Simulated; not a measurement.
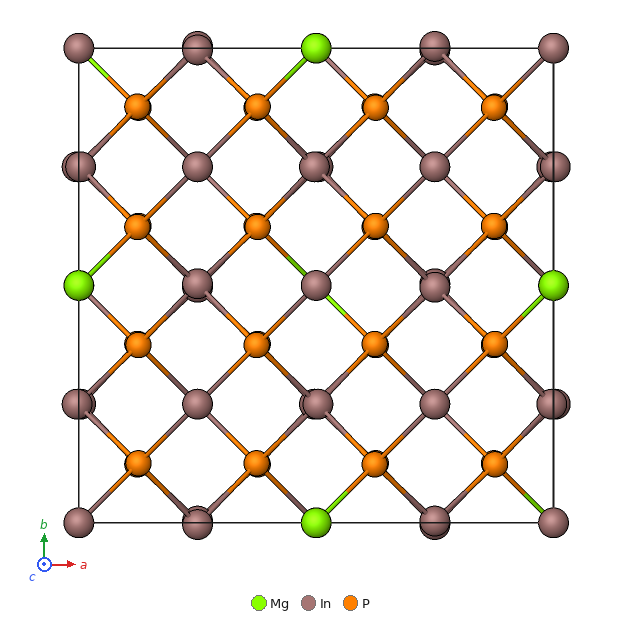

View along the c axis, drawn as a ball-and-stick model. Lines trace the edges of the conventional unit cell.

The cell is given by a = 11.920 Å, b = 11.920 Å, c = 11.920 Å, α = 90.00°, β = 90.00°, γ = 90.00°.

The bonds drawn are In–P up to 3.24 Å, Mg–P up to 3.21 Å (cut-off distances).

The composition is MgIn7P8.

> What lattice type does the structure have?

Face-centred cubic.

> How many neighbours does Mg have, and of what kind?

Four P in a tetrahedral arrangement at about 2.5 Å.

> How is In coordinated?

Four P in a tetrahedral arrangement at about 2.6 Å.

> Is the bonded network molecular, chain-like, layered or three-dimensional?

The bonds build a three-dimensional framework.

The cell started as a structure listed in the Materials Project, repeated into a supercell with a point defect put in. The atoms were relaxed in a fixed cell with DFT PBE, scalar-relativistic, plane waves, PAW.

Cost: the PBE relaxation behind this (16 atoms in its input) took 6.5 min (wall time) on 4 threads of Intel Xeon at 2.7 GHz, with a peak memory of 1.6 GiB. The host was shared, so the time is rough. The program was a development build.
